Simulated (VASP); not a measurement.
**Si2N2O: dielectric calculation (part 1 of 2)**

The run: dielectric calculation of Si2N2O (Cmc2₁, 10 atoms in the cell). Method and program: Kohn-Sham DFT of a periodic cell, PBEsol, VASP PAW PBE potentials, recommended, no spin polarisation (VASP 6.6.1).

The structure derives from an entry of the Crystallography Open Database. It belongs to a series of runs on one base structure; here: grid = ENCUT=460 k=4x4x4 EDIFF=1e-08 PREC=Accurate LREAL=False SIGMA=0.01.

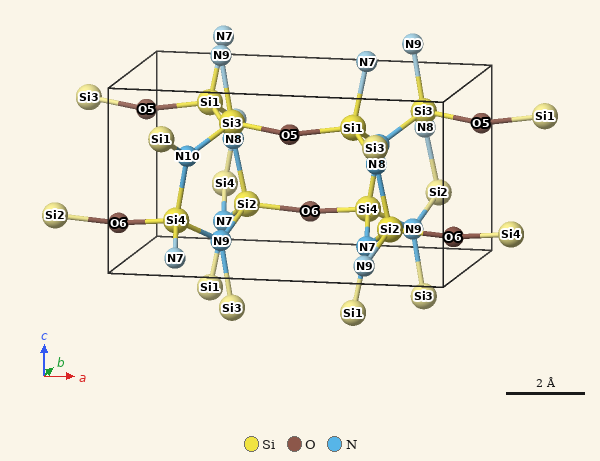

*The structure as given in the input (ball-and-stick view of the cell 2 times as large as that of the calculation, set on its symmetry axes, seen slightly off an axis; neighbours outside the cell are drawn fainter; atoms are numbered from 1 in the order of the input).*

Near neighbours in the crystal (not all of them lie inside the picture): Si has 3 N at 1.67 to 1.76 Å and 1 O at 1.65 Å; O has 2 Si at 1.65 Å; N has 3 Si at 1.67 to 1.76 Å.

INCAR
```
ALGO     = Normal         # electronic algorithm
EDIFF    = 1E-8           # SCF threshold, eV
ENCUT    = 460            # plane-wave cutoff, eV
GGA      = PS             # functional
ISIF     = 2              # what is computed and relaxed
ISMEAR   = 0              # smearing method
LASPH    = T              # aspherical terms in the spheres
LCHARG   = F              # write CHGCAR
LEPSILON = T              # dielectric tensor by DFPT
LREAL    = F              # projectors in reciprocal space
LWAVE    = F              # write WAVECAR
NELM     = 100            # most SCF steps
PREC     = Accurate       # precision mode
SIGMA    = 0.01           # smearing width, eV
```

KPOINTS
```
k-points
0
Gamma
  4 4 4
```

POSCAR
```
Si2N2O
1.0
    4.4345000000     -2.7465000000      0.0000000000
    4.4345000000      2.7465000000      0.0000000000
    0.0000000000      0.0000000000      4.8490000000
Si O N
4 2 4
Direct
    0.0278000000      0.3338000000      0.2310000000
    0.9722000000      0.6662000000      0.7310000000
    0.6662000000      0.9722000000      0.2310000000
    0.3338000000      0.0278000000      0.7310000000
    0.7875000000      0.2125000000      0.2700000000
    0.2125000000      0.7875000000      0.7700000000
    0.0913000000      0.3441000000      0.8760000000
    0.9087000000      0.6559000000      0.3760000000
    0.6559000000      0.9087000000      0.8760000000
    0.3441000000      0.0913000000      0.3760000000
```

Command:
```bash
cat potpaw_PBE.64/Si/POTCAR potpaw_PBE.64/O/POTCAR potpaw_PBE.64/N/POTCAR > POTCAR
mpirun -np 1 vasp_std > vasp.out
```

OSZICAR
```
N       E                     dE             d eps       ncg     rms          rms(c)
DAV:   1     0.245102893461E+03    0.24510E+03   -0.22826E+04  1260   0.133E+03
DAV:   2    -0.775828381216E+02   -0.32269E+03   -0.31315E+03  1672   0.297E+02
DAV:   3    -0.957765586033E+02   -0.18194E+02   -0.18122E+02  1512   0.803E+01
DAV:   4    -0.960747639672E+02   -0.29821E+00   -0.29748E+00  1552   0.109E+01
DAV:   5    -0.960821295933E+02   -0.73656E-02   -0.73620E-02  1466   0.166E+00    0.254E+01
DAV:   6    -0.850578759698E+02    0.11024E+02   -0.44197E+01  1470   0.328E+01    0.118E+01
DAV:   7    -0.848836532689E+02    0.17422E+00   -0.17256E+00  1666   0.680E+00    0.523E+00
DAV:   8    -0.848211970528E+02    0.62456E-01   -0.96090E-02  1470   0.202E+00    0.168E+00
DAV:   9    -0.848188997776E+02    0.22973E-02   -0.21808E-02  1506   0.100E+00    0.299E-01
DAV:  10    -0.848201735708E+02   -0.12738E-02   -0.20598E-03  1624   0.316E-01    0.151E-01
[... 99 further cycles ...]
RMM:   4    -0.890153683712E+00   -0.30914E-01   -0.27504E-02  2207   0.822E-01    0.157E-01
RMM:   5    -0.899219128772E+00   -0.90654E-02   -0.64690E-04  2226   0.145E-01    0.623E-02
RMM:   6    -0.902311066014E+00   -0.30919E-02   -0.19084E-04  2147   0.759E-02    0.109E-02
RMM:   7    -0.902915991092E+00   -0.60493E-03   -0.86994E-06  2263   0.172E-02    0.649E-03
RMM:   8    -0.903160714484E+00   -0.24472E-03   -0.21570E-06  2162   0.839E-03    0.106E-03
RMM:   9    -0.903196852507E+00   -0.36138E-04   -0.21555E-07  2266   0.184E-03    0.360E-04
RMM:  10    -0.903202811295E+00   -0.59588E-05   -0.90998E-08  2205   0.839E-04    0.183E-04
RMM:  11    -0.903201764191E+00    0.10471E-05   -0.11684E-07  2156   0.516E-04    0.276E-05
RMM:  12    -0.903200606161E+00    0.11580E-05   -0.76021E-08  1797   0.318E-04    0.140E-05
RMM:  13    -0.903200542941E+00    0.63220E-07   -0.16967E-08  1681   0.306E-04    0.549E-06
```

Parts of OUTCAR
```
EDIFF = 1E-8
   ENCUT = 460
   GGA = PS
   ISIF = 2
   ISMEAR = 0
   LASPH = T
   LEPSILON = T
   LREAL = F
   NELM = 100
   PREC = Accurate

 Found     21 irreducible k-points:

 Following reciprocal coordinates:
            Coordinates               Weight
  0.000000  0.000000  0.000000      1.000000
  0.250000  0.000000  0.000000      4.000000
  0.500000  0.000000  0.000000      2.000000
  0.250000  0.250000  0.000000      2.000000
  0.500000  0.250000  0.000000      4.000000
 -0.250000  0.250000  0.000000      2.000000
   k-points           NKPTS =     21   k-points in BZ     NKDIM =     21   number of bands    NBANDS=     30
   number of dos      NEDOS =    301   number of ions     NIONS =     10
   total plane-waves  NPLWV =  46656
   dimension x,y,z NGX =    36 NGY =   36 NGZ =   36
   dimension x,y,z NGXF=    72 NGYF=   72 NGZF=   72
   ions per type =               4   2   4
   NGX,Y,Z   is equivalent  to a cutoff of  11.47, 11.47, 12.34 a.u.
   NGXF,Y,Z  is equivalent  to a cutoff of  22.95, 22.95, 24.68 a.u.
 SYSTEM =  unknown system
   PREC   = accura    normal or accurate (medium, high low for compatibility)
   ISTART =      0    job   : 0-new  1-cont  2-samecut
   ICHARG =      2    charge: 1-file 2-atom 10-const
   ISPIN  =      1    spin polarized calculation?
   LNONCOLLINEAR =      F non collinear calculations
   LSORBIT =      F    spin-orbit coupling
   LASPH  =      T    aspherical Exc in radial PAW
   ENCUT  =  460.0 eV  33.81 Ry    5.81 a.u.   9.12  9.12  8.48*2*pi/ulx,y,z
   NELM   =    100;   NELMIN=  2; NELMDL= -5     # of ELM steps
   EDIFF  = 0.1E-07   stopping-criterion for ELM
   LREAL  =      F    real-space projection
   EDIFFG = 0.1E-06   stopping-criterion for IOM
   NSW    =      0    number of steps for IOM
   IBRION =     -1    ionic relax: 0-MD 1-quasi-New 2-CG
   NFREE  =      0    steps in history (QN), initial steepest desc. (CG)
   ISIF   =      2    stress and relaxation
   ISYM   =      2    0-nonsym 1-usesym 2-fastsym
   POTIM  = 0.5000    time-step for ionic-motion
   TEBEG  =    0.0;   TEEND  =   0.0 temperature during run
   PSTRESS=    0.0 pullay stress
   NELECT =      48.0000    total number of electrons
   NUPDOWN=      -1.0000    fix difference up-down
   EMIN   =  10.00;   EMAX   =-10.00  energy-range for DOS
   EFERMI =   0.00;   METHOD = LEGACY
   ISMEAR =     0;   SIGMA  =   0.01  broadening in eV -4-tet -1-fermi 0-gaus
   EFERMI_NEDOS =   21; number of points for ismear=-14 and -15
   IALGO  =     38    algorithm
   IMIX   =      4    mixing-type and parameters
     AMIX     =   0.40;   BMIX     =  1.00
     AMIX_MAG =   1.60;   BMIX_MAG =  1.00
  volume/ion in A,a.u.               =      11.81        79.71
  Fermi-wavevector in a.u.,A,eV,Ry     =   1.212606  2.291493 20.006192  1.470414
  Thomas-Fermi vector in A             =   2.348085
   LORBIT       =      0    0 simple, 1 ext, 2 COOP (PROOUT), +10 PAW based schemes
   GGA     = PS    functional components
   LHFCALC =     F    Hartree Fock is set to
   AEXX    =    0.0000 exact exchange contribution
   IVDW    =     0    specifies the selected vdW correction
   LEPSILON=     T    determine dielectric tensor
   LRPA    =     F    only Hartree local field effects (RPA)
 non-spin polarized calculation
 Gauss-broadening in eV      SIGMA  =   0.01
  energy-cutoff  :      460.00
  volume of cell :      118.12
 maximum number of plane-waves:      2667
   NGX = 19   NGY = 19   NGZ = 17

--------------------------------------- Ionic step        1  -------------------------------------------

 number of electron      48.0000001 magnetization

 E-fermi :   4.0124     XC(G=0): -10.0100     alpha+bet :-12.3328

 val. band max:        3.9646682036   @ k =   0.0000   0.0000   0.0000
 cond. band min:       9.0638141210   @ k =   0.0000   0.0000   0.0000
 fundamental gap:      5.0991459174
 Fermi energy:         4.0124491538

 k-point     1 :       0.0000    0.0000    0.0000
  band No.  band energies     occupation
      1     -15.0657      2.00000
      2     -14.4496      2.00000
      3     -12.2877      2.00000
      4     -10.5649      2.00000
      5     -10.5298      2.00000
      6     -10.4076      2.00000
      7      -5.1493      2.00000
      8      -4.7493      2.00000
      9      -4.4083      2.00000
     10      -2.4087      2.00000
     11      -1.6458      2.00000
     12      -1.6071      2.00000
     13      -1.1490      2.00000
     14      -0.5762      2.00000
     15      -0.0736      2.00000
     16       0.7952      2.00000
     17       1.3234      2.00000
     18       1.7803      2.00000
     19       1.9523      2.00000
     20       2.1856      2.00000
     21       2.4274      2.00000
     22       2.8086      2.00000
     23       3.0654      2.00000
     24       3.9647      2.00000
     25       9.0638      0.00000
     26      10.3207      0.00000
     27      10.4686      0.00000
     28      11.4161      0.00000
     29      11.8545      0.00000
     30      12.3199      0.00000

 k-point     2 :       0.2500    0.0000    0.0000
  band No.  band energies     occupation
      1     -14.9563      2.00000
      2     -14.4635      2.00000
      3     -12.2815      2.00000
      4     -11.4068      2.00000
      5     -10.3244      2.00000
      6     -10.0413      2.00000
      7      -5.1014      2.00000
      8      -4.4521      2.00000
      9      -3.8022      2.00000
     10      -2.5587      2.00000
     11      -1.8908      2.00000
     12      -1.6975      2.00000
     13      -1.2279      2.00000
     14      -0.2339      2.00000
     15       0.0590      2.00000
     16       0.5408      2.00000
     17       1.2494      2.00000
     18       1.4743      2.00000
     19       1.6796      2.00000
     20       1.9470      2.00000
     21       2.3092      2.00000
     22       2.8075      2.00000
     23       3.0883      2.00000
     24       3.7992      2.00000
     25       9.8200      0.00000
     26      10.3829      0.00000
     27      10.8829      0.00000
     28      11.5334      0.00000
     29      11.6349      0.00000
     30      12.1506      0.00000

 k-point     3 :       0.5000    0.0000    0.0000
  band No.  band energies     occupation
      1     -14.8118      2.00000
      2     -14.5047      2.00000
      3     -12.2177      2.00000
      4     -11.8952      2.00000
      5     -10.1207      2.00000
      6     -10.1107      2.00000
      7      -4.7288      2.00000
      8      -4.2749      2.00000
      9      -3.1259      2.00000
     10      -2.9725      2.00000
     11      -2.1987      2.00000
     12      -1.5335      2.00000
     13      -0.8201      2.00000
     14      -0.6985      2.00000
     15       0.1192      2.00000
     16       0.3775      2.00000
     17       0.9713      2.00000
     18       1.2349      2.00000
     19       1.7601      2.00000
     20       1.7820      2.00000
     21       2.1735      2.00000
     22       2.6476      2.00000
     23       3.2492      2.00000
     24       3.5446      2.00000
     25      10.8632      0.00000
     26      10.8834      0.00000
     27      11.0877      0.00000
     28      11.0980      0.00000
     29      11.8644      0.00000
     30      12.3750      0.00000

 k-point     4 :       0.2500    0.2500    0.0000
  band No.  band energies     occupation
      1     -14.8927      2.00000
      2     -14.4581      2.00000
      3     -12.6881      2.00000
      4     -10.5393      2.00000
      5     -10.5370      2.00000
      6     -10.3710      2.00000
      7      -5.0237      2.00000
      8      -4.4614      2.00000
      9      -3.8559      2.00000
     10      -2.5610      2.00000
     11      -1.9788      2.00000
     12      -1.4494      2.00000
     13      -1.2459      2.00000
     14      -0.8704      2.00000
     15       0.2778      2.00000
     16       1.0672      2.00000
     17       1.1709      2.00000
     18       1.1801      2.00000
     19       1.6649      2.00000
     20       2.0490      2.00000
     21       2.2939      2.00000
     22       2.8940      2.00000
     23       3.3047      2.00000
     24       3.7435      2.00000
     25       9.8361      0.00000
     26       9.9068      0.00000
     27      10.8548      0.00000
     28      11.5848      0.00000
     29      11.6023      0.00000
     30      12.1992      0.00000
```

The VASP run behind this (10 atoms in its input) took 4.8 min on one MPI rank of Intel Xeon 6975P-C (Granite Rapids). The host was shared with other jobs, which can slow a run.
